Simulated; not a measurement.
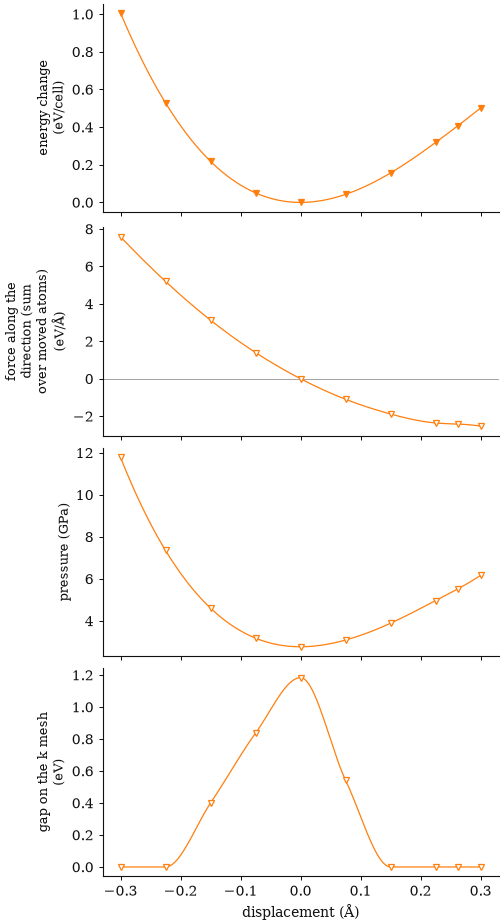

Plotted: energy change, force along the direction (sum over moved atoms), pressure and gap on the k mesh against displacement for BAs, space group F-43m (No. 216).

The given structure:
```yaml
crystal:
  lattice:
    - [0.00000, 2.38850, 2.38850]
    - [2.38850, 0.00000, 2.38850]
    - [2.38850, 2.38850, 0.00000]
  atoms:
    - { symbol: B, position: [0.00000, 0.00000, 0.00000] }
    - { symbol: As, position: [0.75000, 0.75000, 0.75000] }
```

Method: all atoms of one element of a crystal moved along a line, all else fixed, by plane-wave density functional theory with PAW datasets, free energies less that of the undisturbed cell, pressure positive in compression; scalar-relativistic. Level: PBE, no spin polarisation.

- wave cutoff: 420 eV
- k mesh: 10×10×10
- occupations: Gaussian
- smearing width: 0.05 eV
- k shift: (0, 0, 0) (mesh steps)
- start: as given
- moved element: B
- direction: (0.5774, 0.5774, 0.5774) (Cartesian unit vector)

**Is the starting structure at a minimum along this coordinate?**

Yes: the energy rises on both sides of the starting structure, which is therefore a minimum along this path.

**Read off the course of the force along the direction (sum over moved atoms).**

It falls from 7.6 eV/Å at displacement −0.3000 Å to −2.5 eV/Å at 0.3000 Å, and changes sign near 0.000 Å.

Note: gap closes along the scan on a mesh chosen for the insulator; reference crystal is not relaxed.

The computed values:

```
displacement (Å)  energy change (eV/cell)  force along the direction (sum over moved atoms) (eV/Å)  pressure (GPa)  gap on the k mesh (eV)
         -0.3000                     1.01                                                      7.6          11.780                   0.000
         -0.2250                     0.53                                                      5.2           7.351                   0.000
         -0.1500                     0.22                                                      3.1           4.605                   0.400
         -0.0750                     0.05                                                      1.4           3.179                   0.837
          0.0000                     0.00                                                      0.0           2.769                   1.184
          0.0750                     0.04                                                     -1.1           3.091                   0.542
          0.1500                     0.16                                                     -1.9           3.891                   0.000
          0.2250                     0.32                                                     -2.4           4.968                   0.000
          0.2625                     0.41                                                     -2.4           5.532                   0.000
          0.3000                     0.50                                                     -2.5           6.170                   0.000
```

Run times: 10 of the runs behind this (PBE single point; inputs of 2 atoms) needed 3.2 to 11 s of wall time each (median 8.7 s), on one thread of AMD EPYC (Zen 3). Launch command: `dft run input.yaml --threads 1 --pin off --max-ram 2560MiB --backend cpu --events-out ev --progress --plain --runs-dir out`. The hosts were shared with other jobs. The program was a development build.
